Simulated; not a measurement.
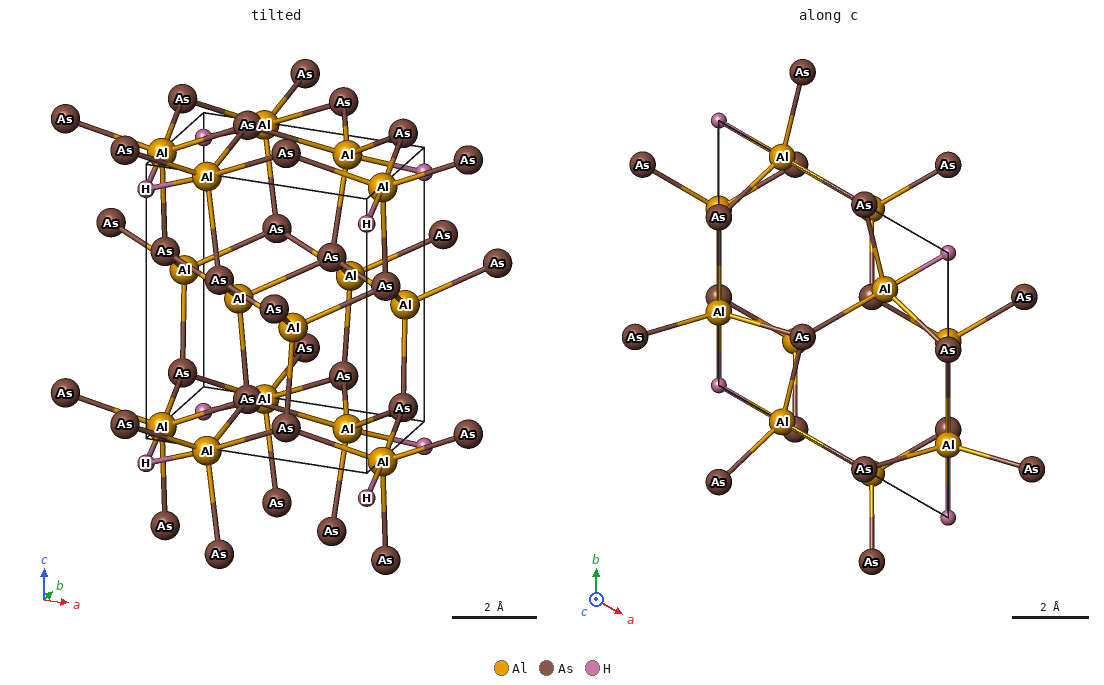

Crystal structure, ball-and-stick style, seen slightly off an axis and along the c axis. The parallelepiped is the conventional unit cell. A few atoms beyond the faces are included.

Explain the picture.

- Formula: Al6As6H.
- The lattice is primitive hexagonal and the space group P31m (No. 157).
- In the cell are 6 Al, 6 As, 1 H, which makes 1 formula unit.
- Each As atom has four Al in a distorted tetrahedral arrangement at about 2.5 to 2.7 Å around it. H is linked to three Al in a trigonal pyramidal arrangement at about 2.0 Å. Al takes two kinds of site: 3c with four As and one H in a distorted trigonal bipyramidal arrangement (about 2.5 to 2.7 Å to As, 2.0 Å to H); 3c with four As in a tetrahedral arrangement at about 2.5 Å.
- The bonds build a three-dimensional framework.

Its origin is a structure listed in the Materials Project, repeated into a supercell with a point defect put in. The atoms were relaxed in a fixed cell with the program, DFT PBE, scalar-relativistic, plane waves, PAW.

The PBE relaxation behind this (13 atoms in its input) took 18 s of wall time on 4 threads of Intel Xeon at 2.5 GHz (Skylake/Cascade Lake), with a peak memory of 0.71 GiB. The host was shared, and the program was a development build.
